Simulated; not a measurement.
Take the following structure.

```cif
data_structure
_symmetry_space_group_name_H-M 'P 1'
_symmetry_Int_Tables_number 1
_cell_length_a 5.7454
_cell_length_b 5.7454
_cell_length_c 5.7454
_cell_angle_alpha 90.000
_cell_angle_beta 90.000
_cell_angle_gamma 90.000
_cell_volume 189.65
loop_
_atom_site_label
_atom_site_type_symbol
_atom_site_fract_x
_atom_site_fract_y
_atom_site_fract_z
_atom_site_occupancy
Ga1 Ga 0.00000 0.00000 0.00000 1
As1 As 0.25000 0.25000 0.25000 1
Ga2 Ga 0.00000 0.50000 0.50000 1
As2 As 0.25000 0.75000 0.75000 1
Ga3 Ga 0.50000 0.00000 0.50000 1
As3 As 0.75000 0.25000 0.75000 1
Ga4 Ga 0.50000 0.50000 0.00000 1
As4 As 0.75000 0.75000 0.25000 1
```

### Characterise the structure given above.

This is GaAs. Space group F-43m (No. 216), lattice face-centred cubic. It adopts the structure known as zinc blende (sphalerite type). It has 8 atoms to the cell (4 Ga, 4 As). Ga is coordinated by four As in a tetrahedral arrangement at 2.49 Å. Each As atom has four Ga in a tetrahedral arrangement at 2.49 Å around it. The bonds build a three-dimensional framework.

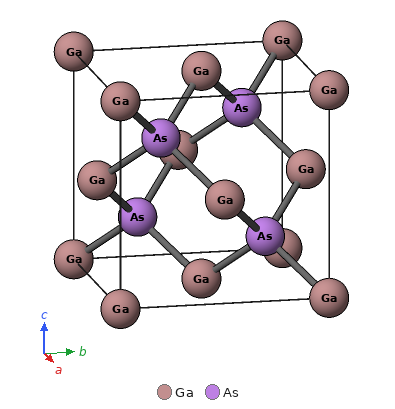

The image is a ball-and-stick drawing of a crystal, viewed slightly off an axis. The wireframe shows the conventional unit cell.

Starting structure: a structure based on an entry of the Crystallography Open Database. Earlier steps of the study may have refined or changed the cell and positions. An electronic-structure calculation with the program was run on it.

Timing: the PBE single point behind this (20 atoms in its input) needed 41 s (wall time) on 4 threads of Intel Xeon Platinum 8259CL (Skylake/Cascade Lake), with a peak memory of 2.5 GiB. The command was `dft run input.yaml --threads 4 --pin off --max-ram 12288MiB --backend cpu --events-out ev --progress --plain --runs-dir out`. The host was shared with other jobs. The program was a development build.
